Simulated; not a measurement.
**Energy of WS$_{2}$ along a shift of atoms along one path**

System: WS$_{2}$ (C2/c, 6 atoms in the cell).
Method: DFT PBEsol, scalar-relativistic, plane waves, PAW, no spin polarisation.

The 7 runs differ only in the geometry, by a shift of atoms along one path in a fixed cell. The shift s is measured from run 4: S3 moves along the Cartesian direction (1.00, 0.00, 0.00), and S4, S5 and S6 with it in fixed proportion. The structure derives from an entry of the Crystallography Open Database.

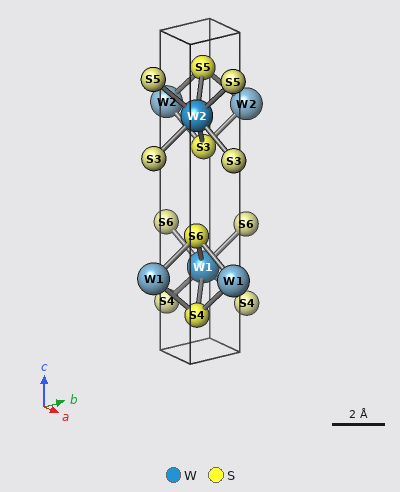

Figure 1. The structure of run 4 (ball-and-stick view of the cell of the calculation, seen slightly off an axis; neighbours outside the cell are drawn fainter; atoms are numbered from 1 in the order of the input).

### Input of run 4
```yaml
crystal:
  lattice:
    - [3.1461313781, 0.0, 0.0]
    - [-1.5730656891, 2.7246296971, 0.0]
    - [0.0, 0.0, 12.6917314098]
  atoms:
    - { symbol: W, position: [0.3333333333, 0.6666666667, 0.25] }
    - { symbol: W, position: [0.6666666667, 0.3333333333, 0.75] }
    - { symbol: S, position: [0.3428688538, 0.6666666667, 0.626489117] }
    - { symbol: S, position: [0.6762021871, 0.3333333333, 0.126489117] }
    - { symbol: S, position: [0.3237978129, 0.6666666667, 0.873510883] }
    - { symbol: S, position: [0.6571311462, 0.3333333333, 0.373510883] }
basis:
  ecutwfc: 420
kpoints:
  mp_grid: { grid: [12, 12, 2] }
hamiltonian:
  xc: pbesol
scf:
  occupations: { method: gaussian, width: 0.05 }
output:
  forces: true
  stress: true
  eigenvalues: true
```

Command:
```bash
dft run input.yaml --threads 2 --pin off --max-ram 5120MiB --backend cpu --events-out ev --progress --plain --runs-dir out
```

Run 6 differs from it as follows:
```diff
-    - { symbol: S, position: [0.3428688538, 0.6666666667, 0.626489117] }
-    - { symbol: S, position: [0.6762021871, 0.3333333333, 0.126489117] }
-    - { symbol: S, position: [0.3237978129, 0.6666666667, 0.873510883] }
-    - { symbol: S, position: [0.6571311462, 0.3333333333, 0.373510883] }
+    - { symbol: S, position: [0.3619398946, 0.6666666667, 0.626489117] }
+    - { symbol: S, position: [0.6952732279, 0.3333333333, 0.126489117] }
+    - { symbol: S, position: [0.3047267721, 0.6666666667, 0.873510883] }
+    - { symbol: S, position: [0.6380601054, 0.3333333333, 0.373510883] }
```

### Results, with one run withheld

| run | shift s of S3 (Å) | free energy per atom, from the lowest run given (meV) | pressure (GPa) | gap on the mesh (eV) | force along the path (eV/Å) |
| --- | --- | --- | --- | --- | --- |
| 1 | −0.1500 | 48.56 | 0.97 | 1.05 | 4.925 |
| 2 | −0.0900 | 11.58 | 0.25 | 1.09 | 2.469 |
| 3 | −0.0150 | 0.00 | 0.02 | 1.10 | −0.618 |
| 4 | 0.0000 | 2.32 | 0.06 | 1.10 | −1.235 |
| 5 | 0.0150 | 6.17 | 0.14 | 1.09 | −1.852 |
| 6 | 0.0600 | ? | ? | ? | ? |
| 7 | 0.0750 | 37.01 | 0.75 | 1.06 | −4.313 |

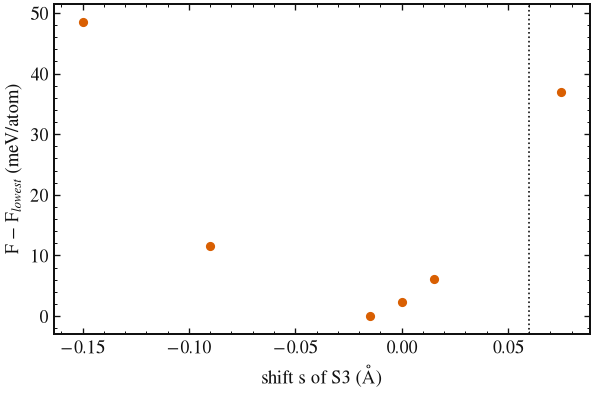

Figure 2. Free energy per atom of the runs given; the dotted line marks run 6.

Estimate the energy of run 6 from the others.

A cubic polynomial in the coordinate, fitted to the 6 runs given, misses them by at most 0.01 meV per atom. With x = s + 0.0275, it reads F = −0.74105 + 16.938 x + 3426 x² + 19.266 x³ (meV per atom). At run 6 it gives 26.98 meV per atom, and the run itself gives 27.00. The slope of the fit gives a force −dF/ds of −3.702 eV/Å along the path (summed over the atoms that move), and the printed forces give −3.699 eV/Å. The fit has its minimum at s = −0.0300 Å. The gap on the mesh lies between 1.05 eV (run 1) and 1.10 eV (run 3); run 6 has 1.07 eV. These are gaps of this functional on this mesh, which can miss the band edges; they aren't the measured gap.

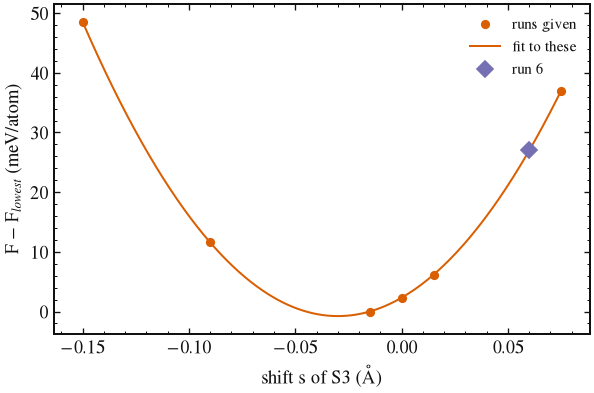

Figure 3. The fit and the withheld run.

### Output, shortened to warnings, some set-up lines, iterations and results (run 6)
```
Basis set: ecut = 420 eV, 2107 PW (Γ), exchange–correlation on 48×48×180 points (8 copies of the dense FFT grid, shifted against one another)
Symmetry: 4 space group operations
k-points: 86 of 288
Initial density: superposition of atomic densities (neutral atoms: chi_scale 0, normalization atom), corrected by the library's trained network
[...]
SCF iter   1: F=—  HF=-24058.009746 eV  |F-HF|=—  |Δ(HF+E_count)|=         —  Δρ=8.59e-3  dr2=1.47e-1  ethr=1.77e-3  ⟨swp⟩=6.3  Hψ=12870  notcnv=0
SCF iter   2: F=—  HF=-24057.991136 eV  |F-HF|=—  |Δ(HF+E_count)|=   1.86e-2  Δρ=3.18e-3  dr2=5.48e-3  ethr=2.82e-4  ⟨swp⟩=2.4  Hψ=4196  notcnv=0  defer=138
SCF iter   3: F=—  HF=-24057.992484 eV  |F-HF|=—  |Δ(HF+E_count)|=   1.35e-3  Δρ=1.77e-3  dr2=1.68e-3  ethr=1.05e-5  ⟨swp⟩=2.3  Hψ=3767  notcnv=0  defer=52
SCF iter   4: F=—  HF=-24057.993117 eV  |F-HF|=—  |Δ(HF+E_count)|=   6.33e-4  Δρ=7.62e-4  dr2=3.12e-4  ethr=3.24e-6  ⟨swp⟩=2.2  Hψ=4160  notcnv=0  defer=52
SCF iter   5: F=—  HF=-24057.993272 eV  |F-HF|=—  |Δ(HF+E_count)|=   1.55e-4  Δρ=1.67e-4  dr2=1.81e-5  ethr=6.00e-7  ⟨swp⟩=2.5  Hψ=4281  notcnv=0  defer=52
SCF iter   6: F=—  HF=-24057.993250 eV  |F-HF|=—  |Δ(HF+E_count)|=   2.23e-5  Δρ=1.96e-5  dr2=3.88e-7  ethr=3.48e-8  ⟨swp⟩=2.1  Hψ=3955  notcnv=0  defer=52
SCF iter   7: F=-24057.993250 eV  HF=-24057.993250 eV  |F-HF|=3.30e-9  |Δ(HF+E_count)|=   2.66e-7  Δρ=2.51e-6  dr2=7.93e-9  ethr=1.92e-10  ⟨swp⟩=8.7  Hψ=13274  notcnv=0
SCF 1 converged in 7 iterations: F = -24057.993250 eV  dr2 = 7.93e-9
SCF converged after 7 iterations
Free energy (F): -24057.993250 eV
Harris-Foulkes:  -24057.993250 eV  (|F-HF|=3.30e-9)
Internal energy: -24057.993250 eV  (E = F + TS)
E sigma→0 (E₀):  -24057.993250 eV
Fermi energy:    11.686446 eV
--- Per-component energies (eV) ---
  E_band       = -397.179926
  E_kinetic    = 1334.384347
  E_local      = -3772.577142  (includes V_loc(G=0)·N_el)
  E_nonlocal   = 120.768365
  E_hartree    = 1512.713579
  E_xc         = -917.640828
  E_vxc        = -830.283573  (∫ρ·V_xc dr)
  E_paw        = -19209.114014  (= ΣΔE_a)
  E_vpaw       = -274.898605  (= ΣTr[D̂ρ^β])
  E_aug_tail   = -0.000123  (compensation charges beyond the density's cutoff)
  E_ewald      = -3127.218815
  E_core_change = 0.691382  (= ΣΔE_core)
  E_smearing   = -0.000000  (= −TS)
  E_closure    = 0.000000  (closes the sum)
  Σ components = -24057.993250   (vs F -24057.993250, Δ=0.00e0)
--- Forces (eV/Å), atoms counted from 1 ---
  atom   1  W     -0.00000000     0.13604332    -0.00000000
  atom   2  W      0.00000000    -0.13604332     0.00000000
  atom   3  S     -0.92481125     0.06889763    -0.10586985
  atom   4  S     -0.92481125    -0.06889763    -0.10586985
  atom   5  S      0.92481125     0.06889763     0.10586985
  atom   6  S      0.92481125    -0.06889763     0.10586985
  max |Σ_I F_I| component: 2.22e-16 eV/Å
--- Stress (GPa, compression-positive) ---
        0.335592       0.000000       8.335185
        0.000000       0.298223       0.000000
        8.335185       0.000000       1.014064
  P = ⅓ Tr σ = 0.5493 GPa (5.493 kbar)
```

Notes: Spin–orbit coupling is left out, which matters for W.

Time and hardware: 7 timed runs behind this (PBEsol single point; inputs of 6 atoms) took 4.9 to 5.3 s of wall time each (median 5.2 s), on 2 threads of Intel Xeon Platinum 8488C (Sapphire Rapids). The hosts were shared, and the program was a development build.
